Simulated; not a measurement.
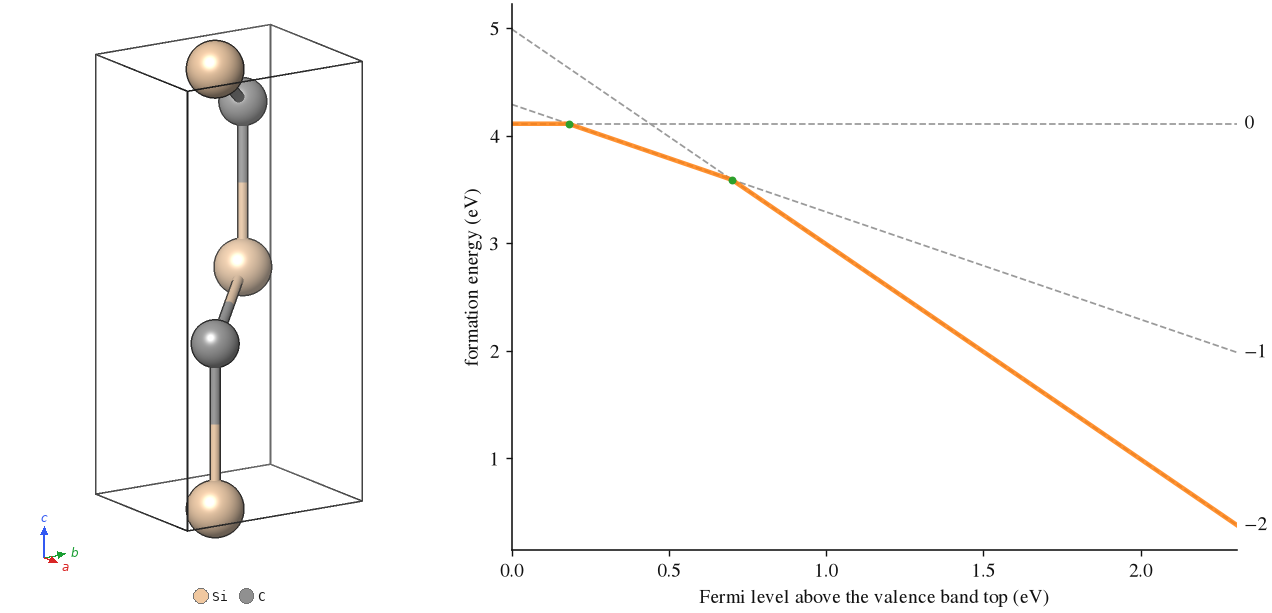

Formation energy of each charge state against the Fermi level for interstitial (added O) in SiC. The thick line follows the lowest charge state; the axis spans the host's computed gap. The cell is drawn beside the plot.

The stable charge changes at 0.18 eV (0/−1) and 0.70 eV (−1/−2) above the valence band top. Of the charges run, the lowest is 0 at the valence band top, −2 at mid-gap and −2 at the conduction band bottom, 2.31 eV higher. With the Fermi level at mid-gap the formation energy is 2.7 eV against the elements' standard states.

Calculation: charge states of a point defect in a periodic supercell, each relaxed, energies over the elements' standard states with the Fermi level at the host's valence band top, point-charge and potential alignment terms added, no band filling term, levels over that top; plane waves with PAW datasets; energies extrapolated to zero smearing. Level: PBE, allowed.

```json
{"setting": "host atoms in supercell", "value": "48"}
{"setting": "wave cutoff", "value": "420 eV"}
{"setting": "k mesh", "value": "2×2×2"}
{"setting": "occupations", "value": "Gaussian"}
{"setting": "smearing width", "value": "0.01 eV"}
{"setting": "k shift", "value": "(0, 0, 0) (mesh steps)"}
{"setting": "start displacement", "value": "0 Å"}
{"setting": "defect kind", "value": "interstitial"}
{"setting": "removed element", "value": "none"}
{"setting": "added element", "value": "O"}
{"setting": "defect place", "value": "(0, 0, 0.1667) (fraction of the host cell vector)"}
{"setting": "host gap", "value": "2.307 eV"}
{"setting": "static dielectric xx yy zz", "value": "(10.21, 10.21, 11.38)"}
```

Cell as given: a = 3.092 Å, b = 3.092 Å, c = 5.074 Å, α = 90.00°, β = 90.00°, γ = 120.00°; 4 atoms.

Note: charged cell in a neutralising background; coarse k mesh; narrow smearing for a metal; potential alignment in doubt; small supercell; symmetry that the supercell leaves at the site kept.

Wall times: PBE single point (48 atoms), 1.2 s on 4 threads of AMD EPYC 9R45 (Zen 5); PBE relaxation (3 runs, 49 atoms), 32 to 87 s each on 4 threads of Arm Neoverse V2. Launch command: `dft run input.yaml --threads 4 --pin off --max-ram 8192MiB --backend cpu --events-out ev --progress --plain --runs-dir out`. This isn't a like-for-like benchmark. The machines were shared with other jobs. The program was a development build.
